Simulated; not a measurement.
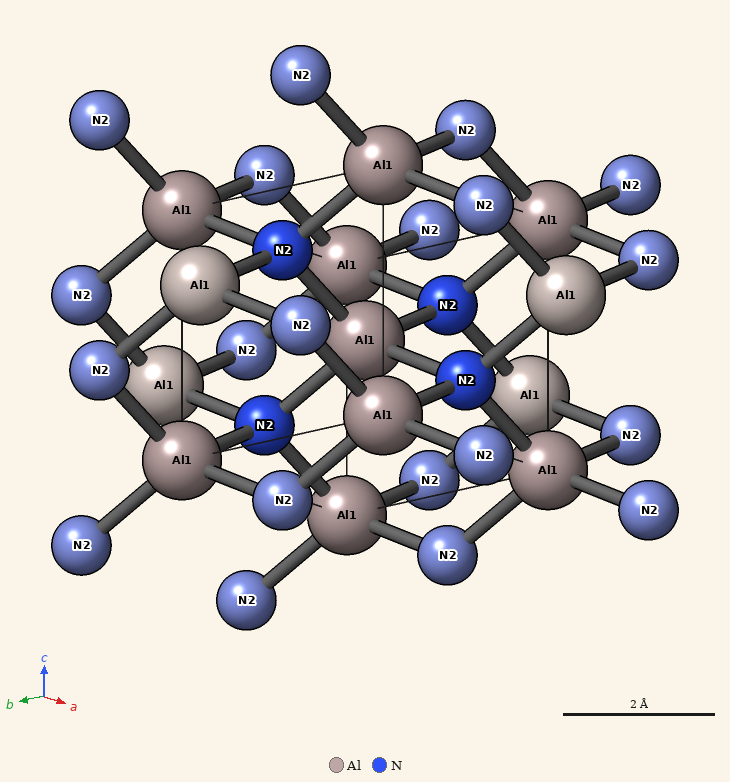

The input geometry of run 1 (ball-and-stick view of the cell 2 times as large as that of the calculation, set on its symmetry axes, seen at an oblique angle; neighbours outside the cell are drawn fainter; atoms are numbered from 1 in the order of the input). Near neighbours in the crystal (not all of them lie inside the picture): Al has 4 N at 1.94 Å; N has 4 Al at 1.94 Å.

**What a change does: single-point calculation on AlN**

System: AlN (I-4m2, 2 atoms in the cell).
Method of run 1: DFT r2SCAN, scalar-relativistic, plane waves, PAW, no spin polarisation.

The structure derives from a Materials Project entry. Text and figures count atoms from 1; the logs count them from 0 in places.

**Input file, run 1**
```yaml
crystal:
  lattice:
    - [0.0, 2.4515732958, 1.7332623201]
    - [2.4515732958, 0.0, 1.7332623201]
    - [2.4515732958, 2.4515732958, 0.0]
  atoms:
    - { symbol: Al, position: [0.0, 0.0, 0.0] }
    - { symbol: "N", position: [0.75, 0.75, 0.75] }
basis:
  ecutwfc: 500
kpoints:
  mp_grid: { grid: [10, 10, 10] }
hamiltonian:
  xc: r2scan
scf:
  occupations: { method: gaussian, width: 0.05 }
output:
  forces: true
  stress: true
  eigenvalues: true
```

Launched with:
```bash
dft run input.yaml --threads 1 --pin off --max-ram 2560MiB --backend cpu --events-out ev --progress --plain --runs-dir out
```

Hardware: 1 thread of AMD EPYC (Zen 3), 189 GiB of memory available, shared host.

**Output, shortened to warnings, some set-up lines, iterations and results (run 1)**
```
Basis set: ecut = 500 eV, 531 PW (Γ), exchange–correlation on 96×96×108 points (64 copies of the dense FFT grid, shifted against one another)
Symmetry: 8 space group operations
k-points: 102 of 1000 (time reversal used)
Initial density: superposition of atomic densities (neutral atoms: chi_scale 0, normalization atom), corrected by the library's trained network
[...]
SCF iter   1: F=—  HF=-927.928984 eV  |F-HF|=—  |Δ(HF+E_count)|=         —  Δρ=6.78e-3  dr2=9.74e-3  dr2_τ=1.33e-1  ethr=1.77e-3  ⟨swp⟩=4.8  Hψ=5953  notcnv=0
SCF iter   2: F=—  HF=-927.997216 eV  |F-HF|=—  |Δ(HF+E_count)|=   6.82e-2  Δρ=4.59e-3  dr2=2.10e-3  dr2_τ=1.48e-4  ethr=1.22e-4  ⟨swp⟩=2.1  Hψ=2457  notcnv=0
SCF iter   3: F=—  HF=-927.997073 eV  |F-HF|=—  |Δ(HF+E_count)|=   1.42e-4  Δρ=5.96e-4  dr2=6.57e-5  dr2_τ=3.17e-5  ethr=2.63e-5  ⟨swp⟩=2.4  Hψ=1140  notcnv=0
SCF iter   4: F=—  HF=-927.997070 eV  |F-HF|=—  |Δ(HF+E_count)|=   3.67e-6  Δρ=2.01e-4  dr2=9.36e-6  dr2_τ=5.46e-7  ethr=8.22e-7  ⟨swp⟩=2.4  Hψ=1195  notcnv=0
SCF iter   5: F=-927.997068 eV  HF=-927.997068 eV  |F-HF|=5.64e-8  |Δ(HF+E_count)|=   1.97e-6  Δρ=2.11e-5  dr2=3.55e-8  dr2_τ=1.44e-8  ethr=1.17e-7  ⟨swp⟩=2.5  Hψ=1170  …
SCF iter   6: F=-927.997068 eV  HF=-927.997068 eV  |F-HF|=2.65e-9  |Δ(HF+E_count)|=   5.48e-8  Δρ=4.28e-6  dr2=1.49e-9  dr2_τ=1.49e-10  ethr=4.44e-10  ⟨swp⟩=1.5  Hψ=2618  …
SCF 1 converged in 6 iterations: F = -927.997068 eV  dr2 = 1.49e-9
SCF converged after 6 iterations
Free energy (F): -927.997068 eV
Harris-Foulkes:  -927.997068 eV  (|F-HF|=2.65e-9)
Internal energy: -927.997068 eV  (E = F + TS)
E sigma→0 (E₀):  -927.997068 eV
Fermi energy:    9.609013 eV
--- Per-component energies (eV) ---
  E_band       = 13.804383
  E_kinetic    = 158.510521
  E_local      = -214.161718  (includes V_loc(G=0)·N_el)
  E_nonlocal   = 53.629164
  E_hartree    = 75.433030
  E_xc         = -98.270523
  E_vxc        = -118.428845  (∫ρ·V_xc dr)
  E_paw        = -601.982426  (= ΣΔE_a)
  E_vpaw       = -22.998439  (= ΣTr[D̂ρ^β])
  E_aug_tail   = 0.000019  (compensation charges beyond the density's cutoff)
  E_vtau       = 6.387906  (kinetic-family band-sum trace: ∫τ·v_τ [+ j·A + Jᵃ·Aᵃ] dr)
  E_ewald      = -301.065462
  E_core_change = -0.089673  (= ΣΔE_core)
  E_smearing   = -0.000000  (= −TS)
  E_closure    = 0.000000  (closes the sum)
  Σ components = -927.997068   (vs F -927.997068, Δ=0.00e0)
--- Forces (eV/Å), atoms counted from 1 ---
  atom   1  Al     0.00000000     0.00000000     0.00000000
  atom   2  N      0.00000000    -0.00000000    -0.00000000
  max |Σ_I F_I| component: 2.78e-16 eV/Å
--- Stress (GPa, compression-positive) ---
      -19.225927      -0.000000       0.000000
       -0.000000     -19.225927      -0.000000
        0.000000      -0.000000       7.727653
  P = ⅓ Tr σ = -10.2414 GPa (-102.414 kbar)
```

For run 2 the input was changed thus:
```diff
-    - [0.0, 2.4515732958, 1.7332623201]
-    - [2.4515732958, 0.0, 1.7332623201]
-    - [2.4515732958, 2.4515732958, 0.0]
+    - [0.0, 2.3055703484, 1.9597347961]
+    - [2.3055703484, 0.0, 1.9597347961]
+    - [2.3055703484, 2.3055703484, 0.0]
```

How does run 2 compare with run 1?

With the same functional and potentials, run 2 lies 159.8 meV per atom lower. The gap on the mesh goes from 3.60 to 3.35 eV. The pressure goes from −10.24 to −2.10 GPa. The number of SCF iterations is the same. The plane waves at Γ go from 531 to 551.

**Output, shortened to warnings, some set-up lines, iterations and results (run 2)**
```
Basis set: ecut = 500 eV, 551 PW (Γ), exchange–correlation on 96×96×96 points (64 copies of the dense FFT grid, shifted against one another)
Symmetry: 8 space group operations
k-points: 102 of 1000 (time reversal used)
Initial density: superposition of atomic densities (neutral atoms: chi_scale 0, normalization atom), corrected by the library's trained network
[...]
SCF iter   1: F=—  HF=-928.247162 eV  |F-HF|=—  |Δ(HF+E_count)|=         —  Δρ=6.81e-3  dr2=1.02e-2  dr2_τ=1.50e-1  ethr=1.77e-3  ⟨swp⟩=4.8  Hψ=6034  notcnv=0
SCF iter   2: F=—  HF=-928.316800 eV  |F-HF|=—  |Δ(HF+E_count)|=   6.96e-2  Δρ=4.54e-3  dr2=1.92e-3  dr2_τ=1.78e-4  ethr=1.27e-4  ⟨swp⟩=2.1  Hψ=2458  notcnv=0
SCF iter   3: F=—  HF=-928.316593 eV  |F-HF|=—  |Δ(HF+E_count)|=   2.07e-4  Δρ=8.97e-4  dr2=1.20e-4  dr2_τ=3.52e-5  ethr=2.40e-5  ⟨swp⟩=1.2  Hψ=834  notcnv=0
SCF iter   4: F=—  HF=-928.316575 eV  |F-HF|=—  |Δ(HF+E_count)|=   1.82e-5  Δρ=2.13e-4  dr2=1.03e-5  dr2_τ=5.80e-7  ethr=1.50e-6  ⟨swp⟩=2.6  Hψ=1206  notcnv=0
SCF iter   5: F=—  HF=-928.316573 eV  |F-HF|=—  |Δ(HF+E_count)|=   2.37e-6  Δρ=3.33e-5  dr2=2.43e-7  dr2_τ=3.02e-8  ethr=1.29e-7  ⟨swp⟩=2.5  Hψ=1183  notcnv=0
SCF iter   6: F=-928.316573 eV  HF=-928.316573 eV  |F-HF|=1.09e-8  |Δ(HF+E_count)|=   5.28e-8  Δρ=1.14e-5  dr2=3.12e-8  dr2_τ=6.70e-10  ethr=1.25e-9  ⟨swp⟩=5.0  Hψ=4003  …
SCF 1 converged in 6 iterations: F = -928.316573 eV  dr2 = 3.12e-8
SCF converged after 6 iterations
Free energy (F): -928.316573 eV
Harris-Foulkes:  -928.316573 eV  (|F-HF|=1.09e-8)
Internal energy: -928.316573 eV  (E = F + TS)
E sigma→0 (E₀):  -928.316573 eV
Fermi energy:    8.836623 eV
--- Per-component energies (eV) ---
  E_band       = 12.070304
  E_kinetic    = 160.055960
  E_local      = -221.281271  (includes V_loc(G=0)·N_el)
  E_nonlocal   = 54.165472
  E_hartree    = 77.557459
  E_xc         = -98.709347
  E_vxc        = -118.968862  (∫ρ·V_xc dr)
  E_paw        = -602.359256  (= ΣΔE_a)
  E_vpaw       = -23.405079  (= ΣTr[D̂ρ^β])
  E_aug_tail   = 0.000019  (compensation charges beyond the density's cutoff)
  E_vtau       = 6.391889  (kinetic-family band-sum trace: ∫τ·v_τ [+ j·A + Jᵃ·Aᵃ] dr)
  E_ewald      = -297.655936
  E_core_change = -0.089673  (= ΣΔE_core)
  E_smearing   = -0.000000  (= −TS)
  E_closure    = -0.000000  (closes the sum)
  Σ components = -928.316573   (vs F -928.316573, Δ=0.00e0)
--- Forces (eV/Å), atoms counted from 1 ---
  atom   1  Al     0.00000000     0.00000000     0.00000000
  atom   2  N     -0.00000000    -0.00000000     0.00000000
  max |Σ_I F_I| component: 1.94e-16 eV/Å
--- Stress (GPa, compression-positive) ---
       -6.971307       0.000000       0.000000
       -0.000000      -6.971307      -0.000000
        0.000000      -0.000000       7.640342
  P = ⅓ Tr σ = -2.1008 GPa (-21.008 kbar)
```

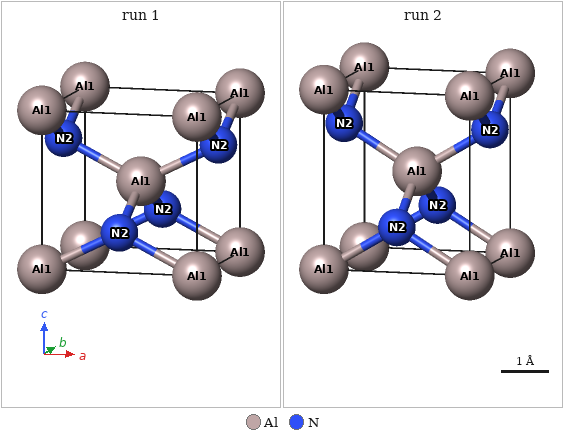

The two input geometries at one scale (ball-and-stick view of the cell 2 times as large as that of the calculation, set on its symmetry axes, seen slightly off an axis). No atom moves by more than 0.005 Å relative to the cell. The drawn cell changes at constant volume: a = b 3.467 → 3.261 Å (−6.0 %), c 3.467 → 3.919 Å (+13.1 %). Among the contacts that change: Al1–N2 1.938 → 1.902 Å.

**The two runs side by side**

| quantity | run 1 | run 2 |
| --- | --- | --- |
| outcome | converged | converged |
| free energy per atom (eV) | −463.9985 | −464.1583 |
| gap on the mesh (eV) | 3.60 | 3.35 |
| pressure (GPa) | −10.24 | −2.10 |
| largest force (eV/Å) | 0.000 | 0.000 |
| SCF iterations | 6 | 6 |
| irreducible k-points | 102 | 102 |
| plane waves at Γ | 531 | 551 |
| wall time (shared host) | 17 s | 16 s |
